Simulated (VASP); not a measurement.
# CsLiMoO$_{4}$: optical-spectrum calculation (part 4 of 4)

The same run, continued: CsLiMoO$_{4}$ (F-43m, 7 atoms in the cell); Kohn-Sham DFT of a periodic cell, PBEsol, VASP PAW PBE potentials, recommended, no spin polarisation (VASP 6.6.1); cutoff 520 eV, 6×6×6 k-mesh, Gaussian smearing of 0.03 eV. The structure derives from a Materials Project entry.

Geometry of the input (Å; fractional positions):
```
0.0000  4.2015  4.2015
4.2015  0.0000  4.2015
4.2015  4.2015  0.0000
Cs 0.7500  0.7500  0.7500
Li 0.5000  0.5000  0.5000
Mo 0.2500  0.2500  0.2500
O  0.8861  0.3713  0.3713
O  0.3713  0.3713  0.8861
O  0.3713  0.8861  0.3713
O  0.3713  0.3713  0.3713
```

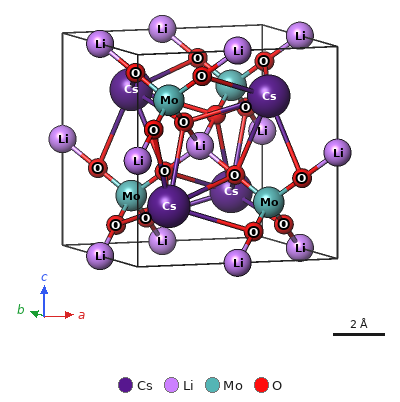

Fig. 1: The input geometry (ball-and-stick view of the cell 4 times as large as that of the calculation, set on its symmetry axes, seen slightly off an axis). An atom can appear more than once, as a periodic image.

### Parts of OUTCAR, continued
```
    85.52992     0.96318     0.96318     0.96318     0.00000    -0.00000     0.00000
    86.50185     0.96408     0.96408     0.96408     0.00000    -0.00000     0.00000
    87.47378     0.96494     0.96494     0.96494     0.00000    -0.00000     0.00000
    88.44571     0.96577     0.96577     0.96577     0.00000    -0.00000     0.00000
    89.41764     0.96656     0.96656     0.96656     0.00000    -0.00000     0.00000
    90.38957     0.96733     0.96733     0.96733     0.00000    -0.00000     0.00000
    91.36150     0.96807     0.96807     0.96807     0.00000    -0.00000     0.00000
    92.33344     0.96879     0.96879     0.96879     0.00000    -0.00000     0.00000
    93.30537     0.96948     0.96948     0.96948     0.00000    -0.00000     0.00000
    94.27730     0.97015     0.97015     0.97015     0.00000    -0.00000     0.00000
    95.24923     0.97079     0.97079     0.97079     0.00000    -0.00000     0.00000
    96.22116     0.97141     0.97141     0.97141     0.00000    -0.00000     0.00000
```

### CONTCAR
```
CsLiMoO4
   1.00000000000000
     0.0000000000000000    4.2014808303000004    4.2014808303000004
     4.2014808303000004    0.0000000000000000    4.2014808303000004
     4.2014808303000004    4.2014808303000004    0.0000000000000000
  Cs              Li              Mo              O
     1     1     1     4
Direct
     0.7500000000000000    0.7500000000000000    0.7500000000000000
     0.5000000000000000    0.5000000000000000    0.5000000000000000
     0.2500000000000000    0.2500000000000000    0.2500000000000000
     0.8860841868732265    0.3713052710422602    0.3713052710422602
     0.3713052710422602    0.3713052710422602    0.8860841868732265
     0.3713052710422602    0.8860841868732265    0.3713052710422602
     0.3713052710422602    0.3713052710422602    0.3713052710422602

  0.00000000E+00  0.00000000E+00  0.00000000E+00
  0.00000000E+00  0.00000000E+00  0.00000000E+00
  0.00000000E+00  0.00000000E+00  0.00000000E+00
  0.00000000E+00  0.00000000E+00  0.00000000E+00
  0.00000000E+00  0.00000000E+00  0.00000000E+00
  0.00000000E+00  0.00000000E+00  0.00000000E+00
  0.00000000E+00  0.00000000E+00  0.00000000E+00
```

### Results in brief

- outcome: converged
- space group (tolerance 0.01 Å): F-43m (216)
- electrons treated: 50
- free energy: −50.7998 eV
- gap on the k-point mesh: 4.45 eV
- pressure: 0.10 GPa
- largest force (length of the vector): 0.003 eV/Å
- hardware: 2 threads of Intel Xeon (Sapphire Rapids), 64 GiB of memory available, shared host
- wall time: 62 s (CPU time 2 min)
- peak memory: 0.49 GiB
